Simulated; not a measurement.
**Two runs on Ni$_{3}$Ge**

System: Ni$_{3}$Ge (Pm-3m, 4 atoms in the cell).
Method of run 1: DFT r2SCAN, scalar-relativistic, plane waves, PAW, no spin polarisation.

The structure derives from a Materials Project entry. Text and figures count atoms from 1; the logs count them from 0 in places.

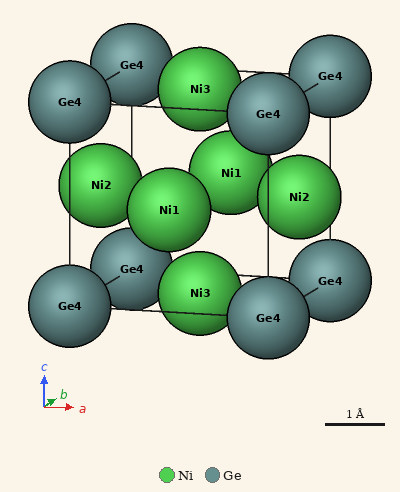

**Figure 1.** The input geometry (spheres-only view of the cell of the calculation, seen slightly off an axis; atoms are numbered from 1 in the order of the input).

Input, run 1:
```yaml
crystal:
  lattice:
    - [3.5326168955, 0.0, 0.0]
    - [0.0, 3.5326168955, 0.0]
    - [0.0, 0.0, 3.5326168955]
  atoms:
    - { symbol: Ni, position: [0.5, 0.0, 0.5] }
    - { symbol: Ni, position: [0.0, 0.5, 0.5] }
    - { symbol: Ni, position: [0.5, 0.5, 0.0] }
    - { symbol: Ge, position: [0.0, 0.0, 0.0] }
basis:
  ecutwfc: 500
kpoints:
  mp_grid: { grid: [16, 16, 16] }
hamiltonian:
  xc: r2scan
scf:
  occupations: { method: gaussian, width: 0.15 }
output:
  forces: true
  stress: true
  eigenvalues: true
```

Command:
```bash
dft run input.yaml --threads 1 --pin off --max-ram 2560MiB --backend cpu --events-out ev --progress --plain --runs-dir out
```

Hardware: 1 thread of Intel Xeon @ 2.50GHz (Skylake/Cascade Lake), 189 GiB of memory available, shared host.

Output, shortened to warnings, some set-up lines, iterations and results (run 1):
```
Basis set: ecut = 500 eV, 1141 PW (Γ), exchange–correlation on 108×108×108 points (64 copies of the dense FFT grid, shifted against one another)
Symmetry: 48 space group operations
k-points: 165 of 4096
Initial density: superposition of atomic densities (neutral atoms: chi_scale 0, normalization atom), corrected by the library's trained network
[...]
SCF iter   1: F=—  HF=-21839.593805 eV  |F-HF|=—  |Δ(HF+E_count)|=         —  Δρ=2.55e-2  dr2=2.05e-1  dr2_τ=1.26e-1  ethr=1.77e-3  ⟨swp⟩=5.2  Hψ=22391  notcnv=0  defer=20
SCF iter   2: F=—  HF=-21839.772273 eV  |F-HF|=—  |Δ(HF+E_count)|=   1.78e-1  Δρ=5.14e-3  dr2=3.90e-3  dr2_τ=1.72e-3  ethr=3.01e-4  ⟨swp⟩=2.0  Hψ=14384  notcnv=0  defer=273
SCF iter   3: F=—  HF=-21839.769245 eV  |F-HF|=—  |Δ(HF+E_count)|=   3.03e-3  Δρ=8.60e-3  dr2=2.60e-2  dr2_τ=5.47e-5  ethr=5.74e-6  ⟨swp⟩=2.1  Hψ=13107  notcnv=0  defer=273
SCF iter   4: F=—  HF=-21839.764645 eV  |F-HF|=—  |Δ(HF+E_count)|=   4.60e-3  Δρ=3.99e-3  dr2=3.02e-3  dr2_τ=1.51e-5  ethr=5.74e-6  ⟨swp⟩=2.0  Hψ=12140  notcnv=0  defer=273
SCF iter   5: F=—  HF=-21839.765282 eV  |F-HF|=—  |Δ(HF+E_count)|=   6.37e-4  Δρ=1.41e-3  dr2=3.76e-4  dr2_τ=3.80e-6  ethr=4.44e-6  ⟨swp⟩=2.0  Hψ=8567  notcnv=0  defer=273
SCF iter   6: F=—  HF=-21839.765509 eV  |F-HF|=—  |Δ(HF+E_count)|=   2.27e-4  Δρ=3.84e-4  dr2=6.17e-5  dr2_τ=2.74e-7  ethr=5.53e-7  ⟨swp⟩=2.0  Hψ=9814  notcnv=0  defer=273
SCF iter   7: F=—  HF=-21839.765508 eV  |F-HF|=—  |Δ(HF+E_count)|=   1.31e-6  Δρ=1.18e-4  dr2=4.85e-6  dr2_τ=3.33e-8  ethr=9.07e-8  ⟨swp⟩=2.0  Hψ=9717  notcnv=0  defer=273
SCF iter   8: F=—  HF=-21839.765509 eV  |F-HF|=—  |Δ(HF+E_count)|=   5.62e-7  Δρ=2.90e-5  dr2=3.08e-7  dr2_τ=4.33e-9  ethr=7.14e-9  ⟨swp⟩=2.0  Hψ=11762  notcnv=0  defer=273
SCF iter   9: F=-21839.765509 eV  HF=-21839.765509 eV  |F-HF|=4.37e-9  |Δ(HF+E_count)|=   1.37e-7  Δρ=4.67e-6  dr2=9.91e-9  dr2_τ=9.29e-11  ethr=1.47e-10  ⟨swp⟩=10.1  …
SCF 1 converged in 9 iterations: F = -21839.765509 eV  dr2 = 9.91e-9
SCF converged after 9 iterations
Free energy (F): -21839.765509 eV
Harris-Foulkes:  -21839.765509 eV  (|F-HF|=4.37e-9)
Internal energy: -21839.742970 eV  (E = F + TS)
E sigma→0 (E₀):  -21839.754239 eV
Entropy (-TS):   -0.022539 eV (-5.635 meV/atom)
Fermi energy:    18.497279 eV
--- Per-component energies (eV) ---
  E_band       = -920.682471
  E_kinetic    = 966.603606
  E_local      = -12207.164426  (includes V_loc(G=0)·N_el)
  E_nonlocal   = 2350.891206
  E_hartree    = 5193.411006
  E_xc         = -307.616473
  E_vxc        = -422.327110  (∫ρ·V_xc dr)
  E_paw        = -6976.607826  (= ΣΔE_a)
  E_vpaw       = -2025.620932  (= ΣTr[D̂ρ^β])
  E_aug_tail   = 0.000699  (compensation charges beyond the density's cutoff)
  E_vtau       = 30.117126  (kinetic-family band-sum trace: ∫τ·v_τ [+ j·A + Jᵃ·Aᵃ] dr)
  E_ewald      = -10857.274790
  E_core_change = -1.985972  (= ΣΔE_core)
  E_smearing   = -0.022539  (= −TS)
  E_closure    = 0.000000  (closes the sum)
  Σ components = -21839.765509   (vs F -21839.765509, Δ=0.00e0)
--- Forces (eV/Å), atoms counted from 1 ---
  atom   1  Ni    -0.00000000    -0.00000000     0.00000000
  atom   2  Ni     0.00000000     0.00000000    -0.00000000
  atom   3  Ni     0.00000000    -0.00000000     0.00000000
  atom   4  Ge    -0.00000000     0.00000000     0.00000000
  max |Σ_I F_I| component: 9.41e-29 eV/Å
--- Stress (GPa, compression-positive) ---
        0.020237      -0.000000       0.000000
       -0.000000       0.020237       0.000000
       -0.000000       0.000000       0.020237
  P = ⅓ Tr σ = 0.0202 GPa (0.202 kbar)
```

The input of run 2 differs as follows (lines with − go, lines with + come):
```diff
-  mp_grid: { grid: [16, 16, 16] }
+  mp_grid: { grid: [14, 14, 14] }
+  write_density: true
+  write_potential: true
+  elf: true
+  volumetric_format: npy
```

Predict how the results change.

The free energy of run 2 is 0.03 meV per atom higher, which measures how much it depends on this numerical setting. The number of SCF iterations is the same. The irreducible k-points go from 165 to 120.

Output, shortened to warnings, some set-up lines, iterations and results (run 2):
```
Basis set: ecut = 500 eV, 1141 PW (Γ), exchange–correlation on 108×108×108 points (64 copies of the dense FFT grid, shifted against one another)
Symmetry: 48 space group operations
k-points: 120 of 2744
Initial density: superposition of atomic densities (neutral atoms: chi_scale 0, normalization atom), corrected by the library's trained network
[...]
SCF iter   1: F=—  HF=-21839.593740 eV  |F-HF|=—  |Δ(HF+E_count)|=         —  Δρ=2.55e-2  dr2=2.05e-1  dr2_τ=1.26e-1  ethr=1.77e-3  ⟨swp⟩=5.3  Hψ=16216  notcnv=0  defer=14
SCF iter   2: F=—  HF=-21839.772204 eV  |F-HF|=—  |Δ(HF+E_count)|=   1.78e-1  Δρ=5.17e-3  dr2=3.92e-3  dr2_τ=1.73e-3  ethr=3.02e-4  ⟨swp⟩=2.0  Hψ=10463  notcnv=0  defer=196
SCF iter   3: F=—  HF=-21839.769148 eV  |F-HF|=—  |Δ(HF+E_count)|=   3.06e-3  Δρ=8.61e-3  dr2=2.61e-2  dr2_τ=5.48e-5  ethr=5.76e-6  ⟨swp⟩=2.1  Hψ=9509  notcnv=0  defer=196
SCF iter   4: F=—  HF=-21839.764528 eV  |F-HF|=—  |Δ(HF+E_count)|=   4.62e-3  Δρ=4.00e-3  dr2=3.03e-3  dr2_τ=1.52e-5  ethr=5.76e-6  ⟨swp⟩=2.0  Hψ=8837  notcnv=0  defer=196
SCF iter   5: F=—  HF=-21839.765165 eV  |F-HF|=—  |Δ(HF+E_count)|=   6.37e-4  Δρ=1.41e-3  dr2=3.78e-4  dr2_τ=3.81e-6  ethr=4.45e-6  ⟨swp⟩=2.1  Hψ=6249  notcnv=0  defer=196
SCF iter   6: F=—  HF=-21839.765393 eV  |F-HF|=—  |Δ(HF+E_count)|=   2.28e-4  Δρ=3.79e-4  dr2=6.06e-5  dr2_τ=2.72e-7  ethr=5.56e-7  ⟨swp⟩=2.0  Hψ=7217  notcnv=0  defer=196
SCF iter   7: F=—  HF=-21839.765398 eV  |F-HF|=—  |Δ(HF+E_count)|=   4.62e-6  Δρ=1.19e-4  dr2=4.90e-6  dr2_τ=3.28e-8  ethr=8.91e-8  ⟨swp⟩=2.0  Hψ=7071  notcnv=0  defer=196
SCF iter   8: F=—  HF=-21839.765398 eV  |F-HF|=—  |Δ(HF+E_count)|=   5.46e-7  Δρ=2.84e-5  dr2=2.97e-7  dr2_τ=4.28e-9  ethr=7.20e-9  ⟨swp⟩=2.0  Hψ=8593  notcnv=0  defer=196
SCF iter   9: F=-21839.765398 eV  HF=-21839.765398 eV  |F-HF|=4.47e-9  |Δ(HF+E_count)|=   1.36e-7  Δρ=4.73e-6  dr2=1.01e-8  dr2_τ=9.43e-11  ethr=1.47e-10  ⟨swp⟩=13.9  …
SCF 1 converged in 9 iterations: F = -21839.765398 eV  dr2 = 1.01e-8
SCF converged after 9 iterations
Free energy (F): -21839.765398 eV
Harris-Foulkes:  -21839.765398 eV  (|F-HF|=4.47e-9)
Internal energy: -21839.742887 eV  (E = F + TS)
E sigma→0 (E₀):  -21839.754143 eV
Entropy (-TS):   -0.022511 eV (-5.628 meV/atom)
Fermi energy:    18.498124 eV
--- Per-component energies (eV) ---
  E_band       = -920.677588
  E_kinetic    = 966.604830
  E_local      = -12207.173581  (includes V_loc(G=0)·N_el)
  E_nonlocal   = 2350.894466
  E_hartree    = 5193.418333
  E_xc         = -307.616311
  E_vxc        = -422.326877  (∫ρ·V_xc dr)
  E_paw        = -6976.610563  (= ΣΔE_a)
  E_vpaw       = -2025.626159  (= ΣTr[D̂ρ^β])
  E_aug_tail   = 0.000699  (compensation charges beyond the density's cutoff)
  E_vtau       = 30.117120  (kinetic-family band-sum trace: ∫τ·v_τ [+ j·A + Jᵃ·Aᵃ] dr)
  E_ewald      = -10857.274790
  E_core_change = -1.985972  (= ΣΔE_core)
  E_smearing   = -0.022511  (= −TS)
  E_closure    = 0.000000  (closes the sum)
  Σ components = -21839.765398   (vs F -21839.765398, Δ=0.00e0)
--- Forces (eV/Å), atoms counted from 1 ---
  atom   1  Ni    -0.00000000    -0.00000000     0.00000000
  atom   2  Ni     0.00000000    -0.00000000    -0.00000000
  atom   3  Ni     0.00000000    -0.00000000    -0.00000000
  atom   4  Ge    -0.00000000     0.00000000    -0.00000000
  max |Σ_I F_I| component: 7.09e-29 eV/Å
--- Stress (GPa, compression-positive) ---
        0.021223      -0.000000       0.000000
       -0.000000       0.021223       0.000000
        0.000000       0.000000       0.021223
  P = ⅓ Tr σ = 0.0212 GPa (0.212 kbar)
```

The two runs side by side:

```tsv
quantity	run 1	run 2
outcome	converged	converged
free energy per atom (eV)	−5459.9414	−5459.9413
energy per atom, smearing taken to zero (eV)	−5459.9386	−5459.9385
gap on the mesh (eV)	0.00	0.00
pressure (GPa)	0.02	0.02
largest force (eV/Å)	0.000	0.000
SCF iterations	9	9
irreducible k-points	165	120
plane waves at Γ	1141	1141
wall time (shared host)	72 s	72 s
```

For both runs: The run has no spin polarisation, so a magnetic state may lie lower.
